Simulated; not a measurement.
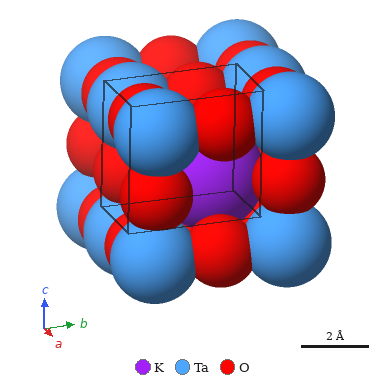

Space-filling representation of a periodic structure, projected slightly off an axis. A 2×1×1 array of cells is drawn; the simulation cell has the solid edges.

Input for the calculation:
```yaml
crystal:
  lattice:
    - [4.0033429269, 0.2502089329, 0.2502089329]
    - [0.2502089329, 4.0033429269, 0.2502089329]
    - [0.2502089329, 0.2502089329, 4.0033429269]
  atoms:
    - { symbol: K, position: [0.5, 0.5, 0.5] }
    - { symbol: Ta, position: [0.0, 0.0, 0.0] }
    - { symbol: O, position: [0.5, 0.0, 0.0] }
    - { symbol: O, position: [0.0, 0.5, 0.0] }
    - { symbol: O, position: [0.0, 0.0, 0.5] }
basis:
  ecutwfc: 420
kpoints:
  mp_grid: { grid: [8, 8, 8] }
hamiltonian:
  xc: pbe
scf:
  occupations: { method: gaussian, width: 0.05 }
output:
  forces: true
  stress: true
  eigenvalues: true
  write_density: true
  write_potential: true
  elf: true
  volumetric_format: npy
```
Run as:
```sh
dft run input.yaml --threads 1 --pin off --max-ram 2560MiB --backend cpu --events-out ev --progress --plain --runs-dir out
```

Computed with DFT PBE, scalar-relativistic, plane waves, PAW. Settings: a cutoff energy of 420 eV, an 8×8×8 grid in reciprocal space, Gaussian smearing of 0.05 eV, no spin polarisation.

### Metal or not?

A semiconductor at this level, with a gap of 1.58 eV on the k-mesh (the true edges may lie between mesh points, so the gap can be somewhat smaller).

### How far is the cell from zero pressure?

The computed pressure is 4.9 GPa (compressed: it would expand). The stress isn't hydrostatic: its largest component is 12.6 GPa in size.

The model was built from a measured structure from the Crystallography Open Database. The cell was then strained or its atoms displaced on purpose. It was run through an electronic-structure code as a DFT input.

At this level of theory the run's own cell isn't at rest (compressed, at 5 GPa), so its distances can differ from those at equilibrium, the more so the softer the solid.

The PBE single point behind this (5 atoms in its input) took 8.6 s of wall time on one thread of Arm Neoverse V1, with a peak memory of 0.37 GiB. The host was shared, so the time is rough. The program was a development build.
